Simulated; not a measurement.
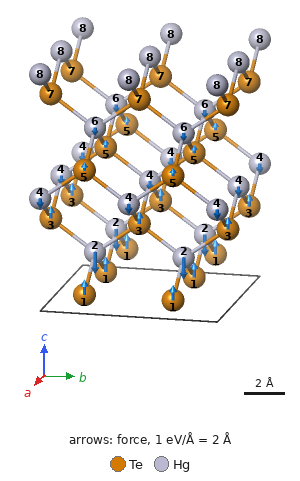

Starting geometry of a slab of composition HgTe (cut from the F-43m phase) with the computed forces as blue arrows. Style: ball-and-stick. Shown: the 2 × 2 repeat of the cell, outlined in the plane, without the vacuum, slightly off an axis.

Case: (1 0 0) slab, atoms relaxed. The slab is the (1 0 0) face of HgTe.

The calculation used DFT PBEsol, scalar-relativistic, plane waves, PAW.

Input file:
```yaml
crystal:
  lattice:
    - [4.6045184569, 0.0, 0.0]
    - [0.0, 4.6045184569, 0.0]
    - [0.0, 0.0, 26.3956017873]
  atoms:
    - { symbol: Te, position: [0.0, 0.5, 0.2841382462] }
    - { symbol: Hg, position: [0.5, 0.5, 0.345813033] }
    - { symbol: Te, position: [0.5, 0.0, 0.4074878198] }
    - { symbol: Hg, position: [0.0, 0.0, 0.4691626066] }
    - { symbol: Te, position: [0.0, 0.5, 0.5308373934] }
    - { symbol: Hg, position: [0.5, 0.5, 0.5925121802] }
    - { symbol: Te, position: [0.5, 0.0, 0.654186967] }
    - { symbol: Hg, position: [0.0, 0.0, 0.7158617538] }
basis:
  ecutwfc: 420
kpoints:
  mp_grid: { grid: [8, 8, 1] }
hamiltonian:
  xc: pbesol
scf:
  occupations: { method: gaussian, width: 0.1 }
output:
  forces: true
  eigenvalues: true
relax:
  adjacent_minimum: "off"
  f_tol: 0.02
  max_steps: 60
efield:
  axis: 3
  dipole_correction: true
  ramp_width: 0.04
```

Command:
```bash
dft run input.yaml --threads 1 --pin off --max-ram 2560MiB --backend cpu --events-out ev --progress --plain --runs-dir out
```

Question: Is this structure relaxed? If not, where do the atoms go?

Answer: It isn't relaxed: the largest force vector, on Hg2, is 0.58 eV/Å. The atoms end up moving mostly along the starting forces (cosine between the two patterns 0.97). Hg2 moves most relative to the structure's centre: 0.091 Å along the normal (−c). By element the largest moves are Hg 0.091 Å, Te 0.072 Å. The cell doesn't change. Among the contacts that change: Te1–Hg2 2.820 → 2.729 Å, Hg2–Te3 2.820 → 2.899 Å, Te3–Hg4 2.820 → 2.764 Å, Hg4–Te5 2.820 → 2.873 Å. Among the angles between lasting bonds that change: Te1–Hg2–Te1 109.5° → 115.0°, Hg2–Te1–Hg2 109.5° → 115.0°, Te3–Hg2–Te3 109.5° → 105.2°. Over 4 accepted moves (5 points after the start) the energy falls by 65.2 meV per cell of the calculation. The largest force component goes from 0.58 to 0.005 eV/Å. 1 step only repeated the SCF at the same geometry.

The PBEsol relaxation behind this (8 atoms in its input) took 23 min on one thread of Intel Xeon at 2.5 GHz (Skylake/Cascade Lake), with a peak memory of 1.2 GiB. The host was shared with other jobs. The program was a development build.
